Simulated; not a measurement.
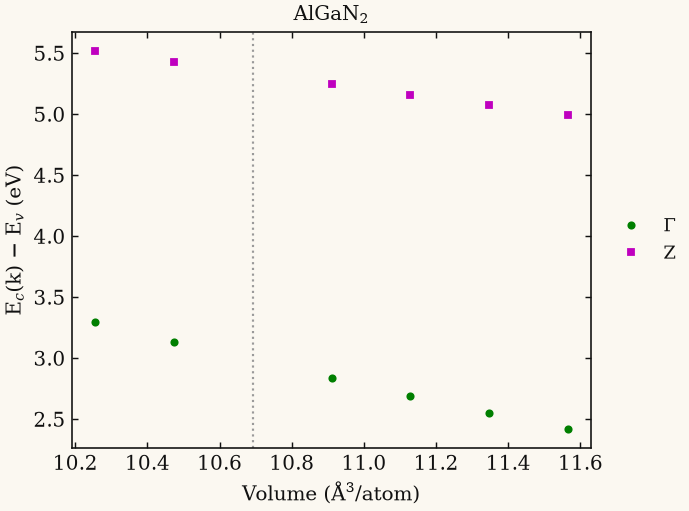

Lowest conduction level at each named k point, counted from the valence-band top at Γ. One run is left out (dotted line).

System: AlGaN2, space group P-4m2 (No. 115), 4 atoms in the cell. The cell is scaled at fixed shape and fractional positions. At 10.91 Å³/atom, a = 3.141 Å, c = 4.424 Å (tetragonal axes). Level of theory: PBE, built-in PAW, no spin polarisation, no spin-orbit coupling, 9×9×6 k mesh, 420 eV cutoff, Fermi-Dirac smearing of 0.05 eV.

| volume | Γ (eV) | Z (eV) |
| --- | --- | --- |
| 10.26 Å³/atom | 3.29 | 5.52 |
| 10.47 Å³/atom | 3.14 | 5.43 |
| 10.91 Å³/atom | 2.83 | 5.25 |
| 11.13 Å³/atom | 2.69 | 5.16 |
| 11.35 Å³/atom | 2.55 | 5.08 |
| 11.57 Å³/atom | 2.42 | 4.99 |

> Fill in the row for 10.69 Å³/atom.

Fits through the other points against the logarithm of the volume give 2.99 eV at Γ and 5.34 eV at Z (straight lines). The run itself gives 2.98 and 5.34 eV, within 0.01 eV of the estimates.

LDA, GGA and most meta-GGA functionals understate gaps. The cell comes from a database of computed structures, and whether it is the stable form of this composition wasn't checked. A mesh with an odd division misses points of the zone boundary, where a smaller gap can lie.

Cost: 7 timed runs behind this (PBE single point; inputs of 4 atoms) took 2.2 to 3.1 s of wall time each (median 2.3 s), on 2 threads of Arm Neoverse V1. Launch command: `dft run input.yaml --threads 2 --pin off --max-ram 5120MiB --backend cpu --events-out ev --progress --plain --runs-dir out`. The hosts were shared, and the program was a development build.
